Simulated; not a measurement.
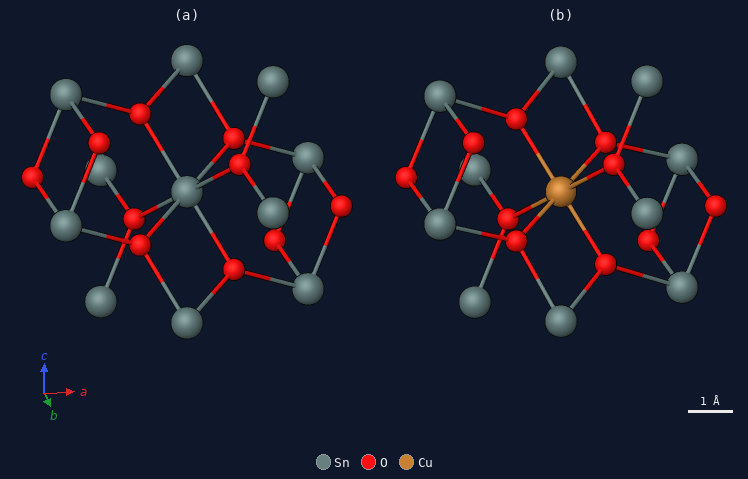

Left: perfect SnO₂. Right: the same region with one point defect, after relaxing the atoms in a supercell of 24 sites. The picture is a ball-and-stick view of the atoms within 3.8 Å of one point, seen from a free direction.

The calculation used DFT PBE, scalar-relativistic, plane waves, PAW. Set-up: plane-wave cutoff 420 eV; k-point mesh 3 × 3 × 3; occupations gaussian; smearing width 0.01 eV; collinear spin. The cell is small and the k-mesh coarse, so the numbers are rough. A uniform background neutralises the charged cell. The axes drawn are those of the host's conventional cell.

Q: Which defect is it?

A: A tin atom is replaced by copper.

The charge state of the cell is +1.

Q: What does the relaxation do around it?

A: In the host the Sn atom has 6 O at 2.09 Å; the Cu atom ends with 6 O at 1.96 to 2.10 Å. Of the host's atoms, an oxygen atom moves furthest from its site, by 0.13 Å.

Wall times with 24 atoms in the input, where recorded: PBE single point, 4.1 s on 4 threads of Intel Xeon Platinum 8488C (Sapphire Rapids); PBE relaxation, 7.1 min on 4 threads of Arm Neoverse V1. The times give a sense of scale, and aren't a controlled comparison. The machines were shared, and the program was a development build.
